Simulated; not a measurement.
Consider W14SeS27 (cell charge −1, with a compensating background) (cell with a defect).

Input

```
crystal:
  lattice:
    - [7.8852229175, -2.7315213444, 0.0]
    - [-6.308178334, -5.4630426888, 0.0]
    - [0.0, 0.0, -12.1448340132]
  atoms:
    - { symbol: W, position: [0.0952380952, 0.619047619, 0.2504376814] }
    - { symbol: W, position: [0.381025987, 0.4760677338, 0.2505916407] }
    - { symbol: W, position: [0.9524295371, 0.190310906, 0.2506098978] }
    - { symbol: W, position: [0.6664703182, 0.3332597273, 0.2505916407] }
    - { symbol: W, position: [0.2382179805, 0.0478153961, 0.2505916407] }
    - { symbol: W, position: [0.8093099403, 0.7618561772, 0.2506098978] }
    - { symbol: W, position: [0.5239748083, 0.904975774, 0.2506098978] }
    - { symbol: W, position: [0.3355590929, 0.6671721746, 0.7490727378], spin: 0.25 }
    - { symbol: W, position: [0.6192436225, 0.5236331811, 0.7485748865] }
    - { symbol: W, position: [0.1906525331, 0.2384675842, 0.7485748865] }
    - { symbol: W, position: [0.9030416531, 0.3787266214, 0.7490727378], spin: 0.25 }
    - { symbol: W, position: [0.4758181301, 0.0950420918, 0.7485748865] }
    - { symbol: W, position: [0.0471135397, 0.8112440612, 0.7490727378], spin: 0.25 }
    - { symbol: W, position: [0.7619047619, 0.9523809524, 0.748186178] }
    - { symbol: Se, position: [0.0952380952, 0.619047619, 0.8918815489], spin: 0.25 }
    - { symbol: S, position: [0.3820561287, 0.4758457853, 0.8784382724] }
    - { symbol: S, position: [0.9519962936, 0.1889751906, 0.8783226977] }
    - { symbol: S, position: [0.665218228, 0.3322295856, 0.8784382724] }
    - { symbol: S, position: [0.238439929, 0.0490674863, 0.8784382724] }
    - { symbol: S, position: [0.8084074684, 0.7622894207, 0.8783226977] }
    - { symbol: S, position: [0.5253105237, 0.9058782459, 0.8783226977] }
    - { symbol: S, position: [0.3332493967, 0.6666517101, 0.3801655567] }
    - { symbol: S, position: [0.619048362, 0.5237590476, 0.3802784613] }
    - { symbol: S, position: [0.1905266667, 0.2381464572, 0.3802784613] }
    - { symbol: S, position: [0.9048308848, 0.3810363176, 0.3801655567] }
    - { symbol: S, position: [0.4761392571, 0.0952373523, 0.3802784613] }
    - { symbol: S, position: [0.0476340042, 0.8094548295, 0.3801655567] }
    - { symbol: S, position: [0.7619047619, 0.9523809524, 0.3803064734] }
    - { symbol: S, position: [0.0952380952, 0.619047619, 0.6214379775] }
    - { symbol: S, position: [0.3813231335, 0.4763398176, 0.6189191537] }
    - { symbol: S, position: [0.9526030271, 0.1906518798, 0.6187640281] }
    - { symbol: S, position: [0.6664452555, 0.3329625808, 0.6189191537] }
    - { symbol: S, position: [0.2379458967, 0.0478404588, 0.6189191537] }
    - { symbol: S, position: [0.8094774241, 0.7616826872, 0.6187640281] }
    - { symbol: S, position: [0.5236338345, 0.9048082902, 0.6187640281] }
    - { symbol: S, position: [0.3339648253, 0.6668186213, 0.1211037851] }
    - { symbol: S, position: [0.6190238609, 0.5237749793, 0.1207974136] }
    - { symbol: S, position: [0.190510735, 0.2381060244, 0.1207974136] }
    - { symbol: S, position: [0.9042823674, 0.380320889, 0.1211037851] }
    - { symbol: S, position: [0.4761796898, 0.0952618534, 0.1207974136] }
    - { symbol: S, position: [0.047467093, 0.8100033469, 0.1211037851] }
    - { symbol: S, position: [0.7619047619, 0.9523809524, 0.1208345467] }
  host:
    lattice:
      - [3.154089167, 0.0, 0.0]
      - [-1.5770445835, 2.7315213444, 0.0]
      - [0.0, 0.0, 12.1448340132]
    atoms:
      - { symbol: W, position: [0.3333333333, 0.6666666667, 0.75] }
      - { symbol: W, position: [0.6666666667, 0.3333333333, 0.25] }
      - { symbol: S, position: [0.3333333333, 0.6666666667, 0.1203422033] }
      - { symbol: S, position: [0.6666666667, 0.3333333333, 0.6203422033] }
      - { symbol: S, position: [0.3333333333, 0.6666666667, 0.3796577967] }
      - { symbol: S, position: [0.6666666667, 0.3333333333, 0.8796577967] }
total_charge: -1
basis:
  ecutwfc: 420
  xc_grid: 2
kpoints:
  mp_grid: { grid: [2, 2, 2], shift: [0.0, 0.0, 0.0] }
hamiltonian:
  xc: pbe
  dispersion: d3bj
scf:
  occupations: { method: gaussian, width: 0.01 }
output:
  forces: true
  stress: false
  eigenvalues: true
  populations: true
  charged_corrections:
    defect_position: [0.0952381, 0.61904762, 0.8796578]
    epsilon: [[14.17, 0.0, 0.0], [0.0, 14.17, 0.0], [0.0, 0.0, 6.6534]]
  write_density: true
  write_potential: true
  elf: true
  volumetric_format: npy
magnetization:
  spin_polarized: true
relax:
  adjacent_minimum: "off"
  f_tol: 0.025
  max_steps: 45
```

Command:

```sh
dft run input.yaml --threads 4 --pin off --max-ram 6144MiB --backend cpu --events-out ev --progress --plain --runs-dir out
```

The fields are those of the relaxed geometry.

The program warned that a starting moment wasn't kept; spin-polarised, but the moments vanished.

Theory: DFT PBE+D3(BJ), scalar-relativistic, plane waves, PAW.

Question: Predict the valence pseudo-density and electron localisation function between the atoms.

Answer: W–Se (2.54 Å): ρ at the midpoint is about 0.55 e/Å³; the ELF is about 0.55 at the midpoint.

Question: Does the calculation make it a metal, or give it a gap?

Answer: It has no gap at the Fermi level in this calculation.

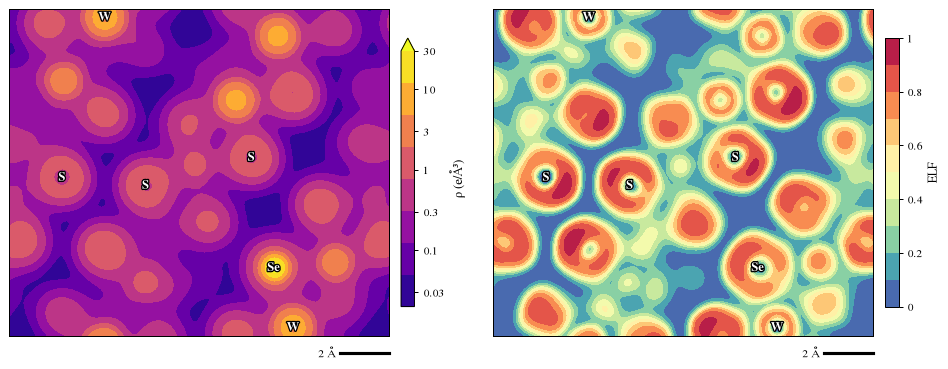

Computed valence pseudo-density and electron localisation function on the (111) plane of the calculation cell, in this order. Atoms just off the plane (W, 0.3 Å away and S, 0.3 Å away) can leave unmarked features too.

The density is the valence pseudo-density of a PAW calculation; it isn't the true density close to the nuclei.

A run of the PBE+D3(BJ) relaxation behind this (42 atoms in its input) took 9.3 min of wall time on 4 threads of Arm Neoverse N1, with a peak memory of 3.6 GiB. The machine was shared with other jobs. The program was a development build.
